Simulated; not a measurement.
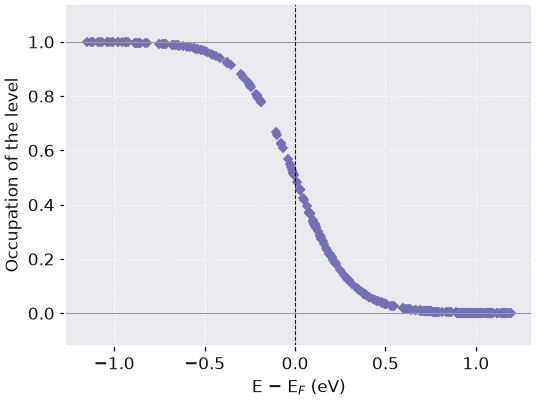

Occupations of the one-electron levels of the k mesh against their energy, from a run on MnHg, space group P4/mmm (No. 123), 4 atoms in the cell, with the program.

Name the smearing function and its width.

Fermi-Dirac smearing with a width of 0.15 eV. The occupations stay between 0 and 1 and have long exponential tails; the slope at the Fermi level is 1/(4 × width).

Timing: the run behind this (4 atoms in its input) took 65 s of wall time on one thread of Arm Neoverse V2. The host was shared with other jobs. The program was a development build.
